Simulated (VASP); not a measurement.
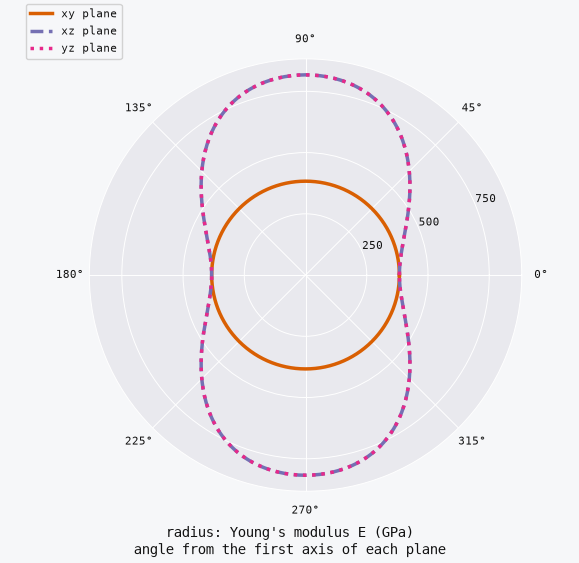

The plot gives the computed Young's modulus as a function of direction in the xy, xz and yz planes.

Method: plane-wave DFT, no spin polarisation; elastic constants in Voigt order on the axes of the given cell (VASP 6.6.1). Level: PBEsol.

**For which of these solids was it computed?**
A. MgTe, P6_3mc (No. 186), 33.4 Å³/atom
B. InP, F-43m (No. 216), 25.4 Å³/atom
C. TaN, P6_3/mmc (No. 194), 10.6 Å³/atom

C, TaN: E along x, y, z: 383, 383, 817 GPa. The others give: InP, E along x, y, z: 57.5, 57.5, 57.5 GPa; MgTe, E along x, y, z: 32.2, 32.2, 39.9 GPa.

Time and hardware: 3 timed runs behind this (PBEsol elastic-constant) took 8 to 29 min of wall time each, on one MPI rank of AMD EPYC 7571 or Intel Xeon Platinum 8488C (Sapphire Rapids). Shared hosts.
